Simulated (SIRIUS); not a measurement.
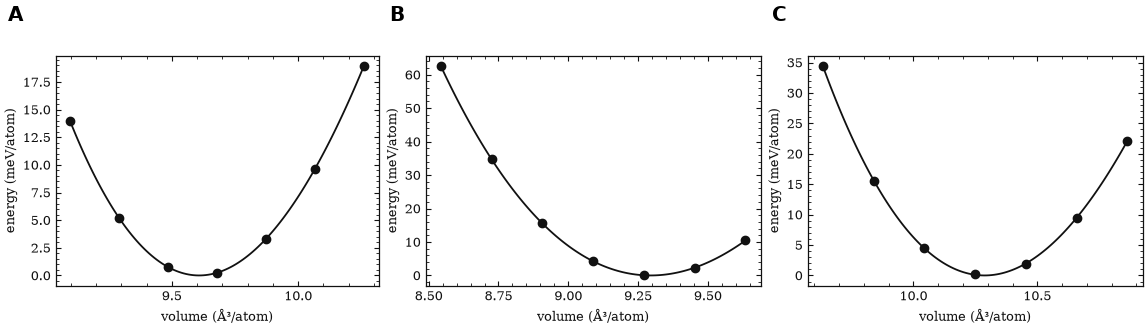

Each panel shows the energy against volume for one of these solids: MgB₂, P6/mmm (No. 191); NbB₂, P6/mmm (No. 191); ZrB₂, P6/mmm (No. 191).

Computed with SIRIUS 7.12.0: all-electron LAPW DFT, no spin polarisation; energies at scaled volumes of the given cell, shape and fractions fixed, counted from the fit's minimum, third-order Birch-Murnaghan fit. Level: PW91.

Match the panels to the solids.

A is MgB₂ (energy from 0.25 meV/atom to 18.92 meV/atom, V0 9.608 Å³/atom, B0 152 GPa); B is NbB₂ (energy from 0.03 meV/atom to 62.60 meV/atom, V0 9.295 Å³/atom, B0 287 GPa); C is ZrB₂ (energy from 0.16 meV/atom to 34.43 meV/atom, V0 10.29 Å³/atom, B0 239 GPa).

For MgB₂, limits of the calculation: the atomic fractions, and in a volume scan the shape, are frozen while scaling, which makes layered, chain and framework solids too stiff.

For NbB₂, limits of the calculation: the atomic fractions, and in a volume scan the shape, are frozen while scaling, which makes layered, chain and framework solids too stiff.

For ZrB₂, limits of the calculation: the atomic fractions, and in a volume scan the shape, are frozen while scaling, which makes layered, chain and framework solids too stiff.

Cost: 3 timed runs behind this (PW91 equation of state; inputs of 3 atoms) took 8.6 to 22 min of wall time each, on one thread of Arm Neoverse V1. The hosts were shared, so the times are rough.
